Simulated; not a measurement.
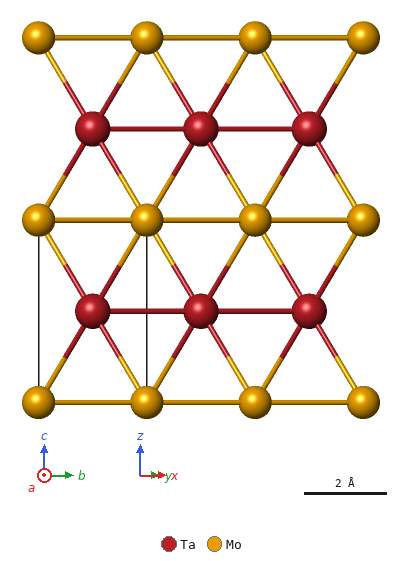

Energy scan for solid TaMo (Cmmm), in which the cell is strained along z alone, with the atoms kept at their fractional coordinates. x, y and z are the Cartesian axes of the input. The picture shows the reference cell. The picture is a ball-and-stick view of the cell of the calculation, repeated 2 × 3 × 2 with one cell outlined, seen along the a axis.

Level of theory: DFT PBE, scalar-relativistic, plane waves, PAW. Settings: plane-wave cutoff 420 eV; k-point mesh 18 × 18 × 12; occupations gaussian; smearing width 0.15 eV; no spin polarisation. Energies (free energies at the smearing named) are counted from the cell as listed in its source, which wasn't relaxed.

```
Ta Mo
1.0
     1.60971   -2.32940    0.00000
     1.60971    2.32940    0.00000
     0.00000    0.00000    4.45999
Ta Mo
1 1
Cartesian
  1.6097 0.0000 2.2300
  0.0000 0.0000 0.0000
```

Q: What energies does the calculation give (the strain: −0.100, −0.050, 0.000, 0.025, 0.075)?

A:
| strain | energy change (meV/atom) |
| --- | --- |
| −0.100 | 267.1 |
| −0.050 | 67.0 |
| 0.000 | 0.0 |
| 0.025 | 4.8 |
| 0.075 | 69.6 |

Of the computed points the lowest is at the strain 0.00, 0.0 meV/atom. The unrelaxed reference is under a pressure of 2.4 GPa, which tilts the curve. The distortion keeps the space group Cmmm. At the strain −0.10 the cell of the drawing goes c 4.460 → 4.014 Å.

The computed profile:

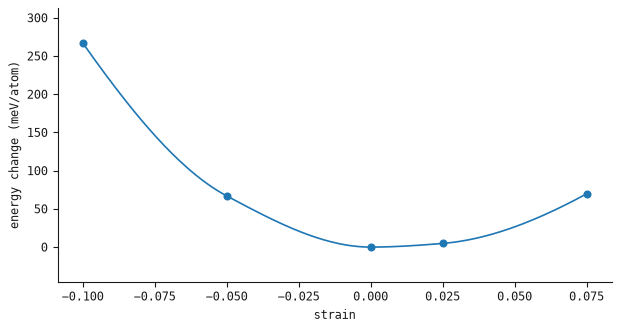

Cost: 5 of the runs behind this (PBE single point; inputs of 2 atoms) took 27 to 43 s of wall time each (median 30 s), on one thread (processor not recorded). The program was a development build.
